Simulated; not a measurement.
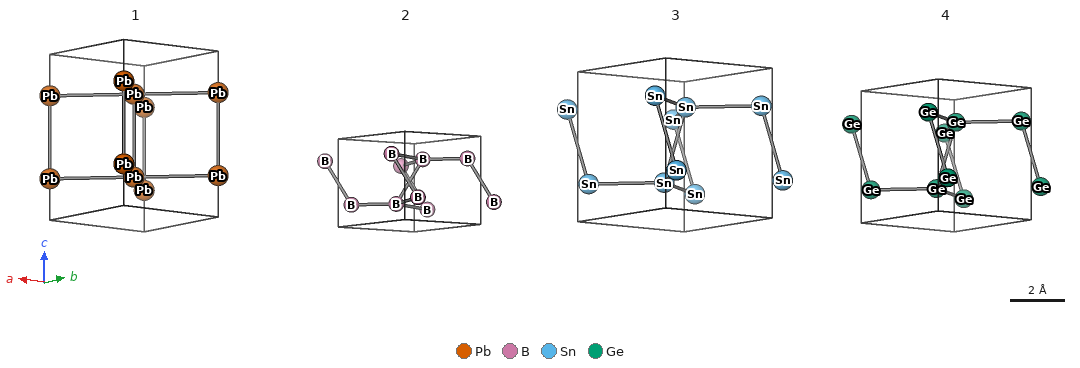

One structure type (space group Fmmm for the parent) with different elements on its sites, each relaxed in cell and atoms to zero pressure (within 0.1 GPa). A ball-and-stick model of the cell of the calculation, seen from a free direction.

Method: DFT LDA, scalar-relativistic, plane waves, PAW. Settings: plane-wave cutoff 420 eV; occupations gaussian; smearing width 0.1 eV; no spin polarisation. The k-mesh is chosen for each cell (10×10×8, 16×16×12, 10×10×10).

Q: Give the formulas, and rank the crystals by volume per atom, smallest first.

A: 2 = B (6.5 Å³), 4 = Ge (19.7 Å³), 3 = Sn (29.4 Å³), 1 = Pb (31.2 Å³).

Q: Which have a band gap?

A: Pb: metallic; B: metallic; Sn: metallic; Ge: metallic.

Timing: 4 of the runs behind this (LDA cell relaxation; inputs of 4 atoms) needed 93 s to 7.8 min of wall time each, on one thread of Intel Xeon at 2.5 GHz (Skylake/Cascade Lake). The hosts were shared, and the program was a development build.
